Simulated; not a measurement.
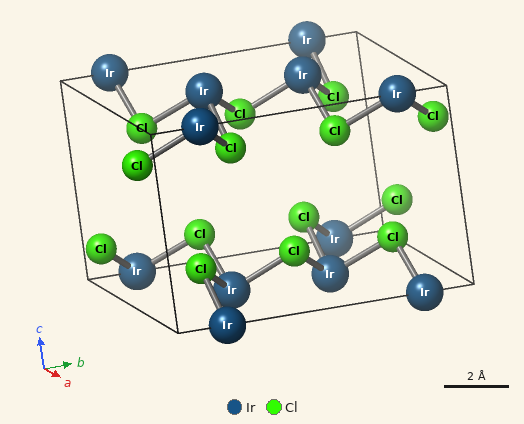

The crystal in a ball-and-stick representation, seen slightly off an axis. The outline marks the conventional unit cell.

Cell constants: a = 6.041 Å, b = 10.464 Å, c = 6.282 Å, α = 90.00°, β = 107.04°, γ = 90.00°.

The composition is IrCl3.

### To which lattice type does it belong?

Base-centred monoclinic.

### Which space group does it belong to?

C2/m (No. 12), with Ir on 4g, Cl on 8j and Cl on 4i.

### How many neighbours does Cl have, and of what kind?

Two Ir in a bent arrangement at about 2.3 Å.

### Describe the bonded network.

The bonds build IrCl3 layers parallel to (001).

Its origin is a structure listed in the Materials Project. The final geometry of a relaxation with DFT, PBEsol, plane waves, PAW is shown.

The PBEsol relaxation behind this (8 atoms in its input) took 27 s (wall time) on 2 threads of AMD EPYC 7R13 (Zen 3), with a peak memory of 0.69 GiB. The host was shared, so the time is rough. The program was a development build.
